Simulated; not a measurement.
Read the following structure.

```
Li S
1.0
     3.92464    0.00000    0.00000
    -1.96232    3.39884    0.00000
     0.00000    0.00000    7.08505
Li S
4 2
Direct
  0.66667 0.33333 0.09200
  0.66667 0.33333 0.40800
  0.33333 0.66667 0.90800
  0.33333 0.66667 0.59200
  0.33333 0.66667 0.25000
  0.66667 0.33333 0.75000
```

**Interpret the file: composition, symmetry and coordination.**

It has the composition Li2S. The lattice is primitive hexagonal and the space group P6_3/mmc (No. 194). It has 6 atoms to the cell (4 Li, 2 S). S is linked to eight Li at 2.42 to 2.53 Å. The bonds build a three-dimensional framework.

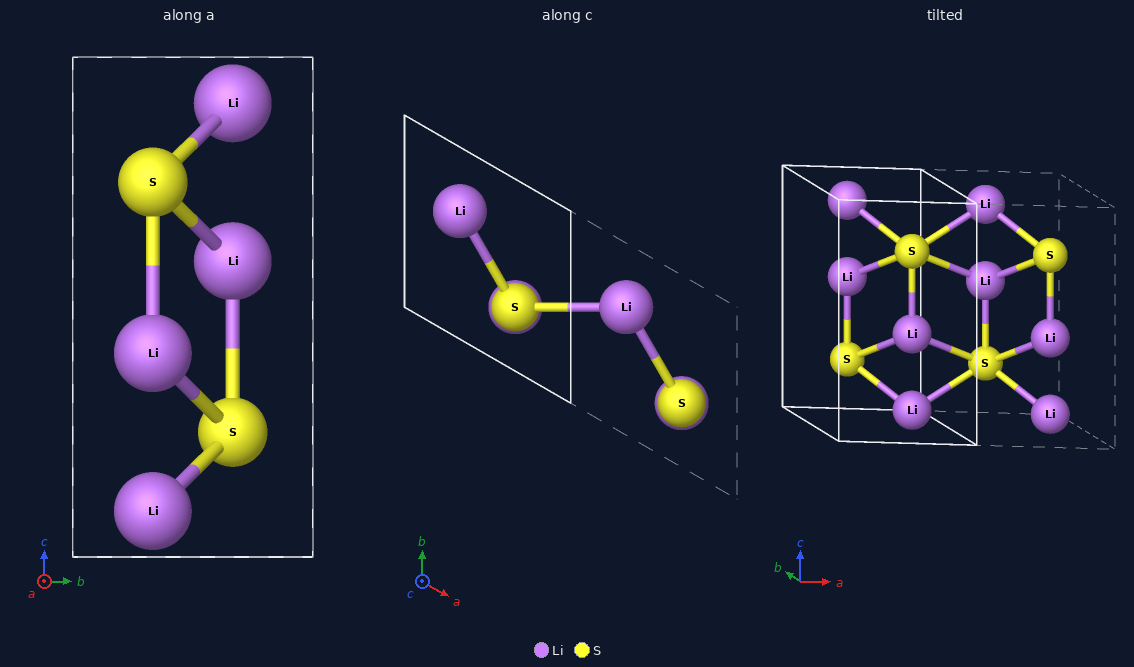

A ball-and-stick picture of a crystal structure, seen along the a axis, along the c axis and slightly off an axis. Solid lines give the conventional unit cell, repeated here 2×1×1 times. Colours: lithium purple, sulfur yellow.

The structure comes from a structure listed in the Materials Project. Earlier steps of the study may have refined or changed the cell and positions. It went into a calculation with the program.

The PBE phonon run behind this needed 11 s (wall time) on 2 threads of Arm Neoverse V1, with a peak memory of 0.4 GiB. The command was `dft run input.yaml --threads 2 --pin off --max-ram 5120MiB --backend cpu --events-out ev --progress --plain --runs-dir out`. The host was shared, and the program was a development build.
